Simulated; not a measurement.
Pt

```cif
data_structure
_symmetry_space_group_name_H-M 'P 1'
_symmetry_Int_Tables_number 1
_cell_length_a 3.8045
_cell_length_b 3.8045
_cell_length_c 3.8045
_cell_angle_alpha 90.000
_cell_angle_beta 90.000
_cell_angle_gamma 90.000
_cell_volume 55.07
loop_
_atom_site_label
_atom_site_type_symbol
_atom_site_fract_x
_atom_site_fract_y
_atom_site_fract_z
_atom_site_occupancy
Pt1 Pt 0.00000 0.00000 0.00000 1
Pt2 Pt 0.50000 0.50000 0.00000 1
Pt3 Pt 0.50000 0.00000 0.50000 1
Pt4 Pt 0.00000 0.50000 0.50000 1
```

Space group Fm-3m; changed on purpose from its base cell (volume × 0.88); computed pressure about 45 GPa in this cell.

Method: DFT PBE, scalar-relativistic, plane waves, PAW.

**Predict the valence pseudo-density and electron localisation function between the atoms.**

Pt–Pt (2.69 Å): the density is about 0.44 e/Å³ at the midpoint; the ELF is about 0.30 at the midpoint: no localised pair shows between them.

**Metal or insulator at this level of theory?**

It has no gap at the Fermi level at this level of theory.

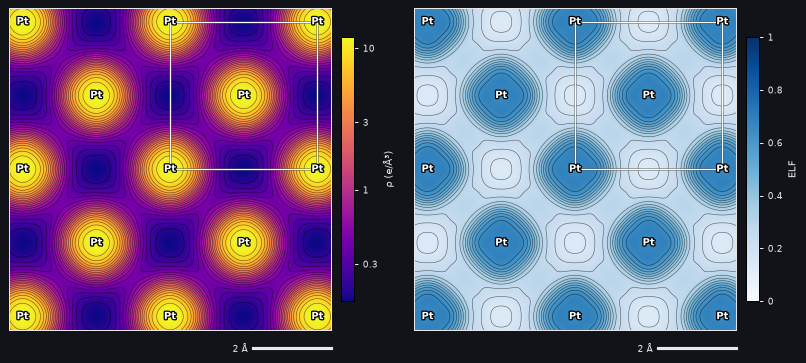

Computed valence pseudo-density and electron localisation function on the (001) plane of the conventional cell, in this order. 

In a PAW calculation such maps are meaningful between the atoms, not at the nuclei.

Run time: a run of the PBE single point behind this took 2.1 s of wall time on one thread of Arm Neoverse V2. The command was `dft run input.yaml --threads 1 --pin off --max-ram 2560MiB --backend cpu --events-out ev --progress --plain --runs-dir out`. The host was shared with other jobs. The program was a development build.
